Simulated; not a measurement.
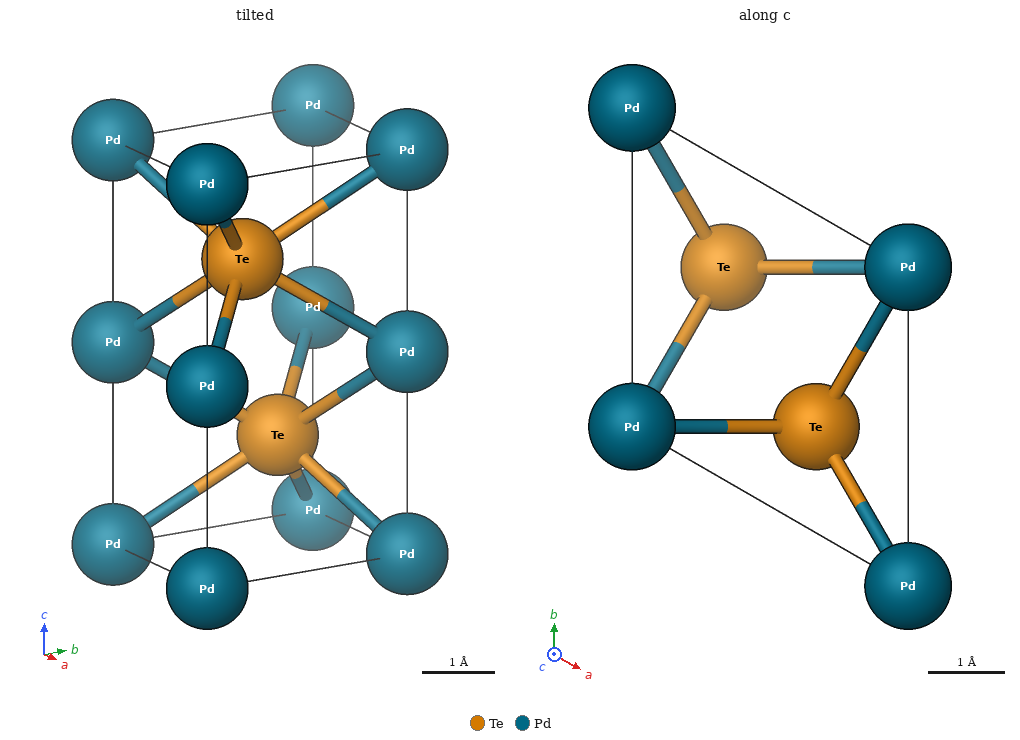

Drawn in the ball-and-stick manner and seen slightly off an axis and along the c axis. The conventional unit cell is outlined; an atom on or near a face, edge or corner is repeated at each equivalent position. Cell: a = 4.22 Å, b = 4.22 Å, c = 5.74 Å, α = 90.00°, β = 90.00°, γ = 120.00°.

Origin of the cell: a structure as deposited in the Crystallography Open Database. Earlier steps of the study may have refined or changed the cell and positions. The program was used for an electronic-structure calculation on it.

Question: In words:

Answer: Formula: TePd. The symmetry is that of P6_3/mmc (No. 194), on a primitive hexagonal lattice. Its structure type: nickel arsenide (NiAs) type. Counting shared atoms by their share gives 2 Te, 2 Pd, or 4 atoms. Each Te atom is coordinated by six Pd at about 2.8 Å. Pd is linked to six Te in a distorted octahedral arrangement at about 2.8 Å. Some metal-metal contacts may not be counted. The bonds build a three-dimensional framework.

The numbers come from DFT PBE, scalar-relativistic, plane waves, PAW, using a basis cut at 420 eV, k-grid 12×12×8, Gaussian smearing of 0.1 eV, no spin polarisation.

Question: Classify it as metallic or gapped, with the value.

Answer: No gap: in this calculation bands cross the Fermi level.

Question: Predict the Bader charges.

Answer: Te +0.17 e; Pd -0.17 e.

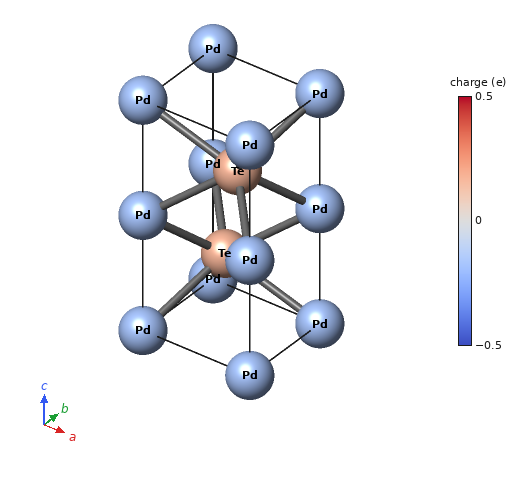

The atoms coloured by those charges. The run's cell of 4 atoms is drawn.

Question: Do the forces and the stress vanish for this geometry?

Answer: Yes. All forces vanish to within 0.01 eV/Å. The pressure is 0.0 GPa, close to zero.

Time and hardware: a run of the PBE single point behind this (4 atoms in its input) needed 91 s of wall time on one thread of Arm Neoverse V1. Command: `dft run input.yaml --threads 1 --pin off --max-ram 2560MiB --backend cpu --events-out ev --progress --plain --runs-dir out`. The host was shared with other jobs. The program was a development build.
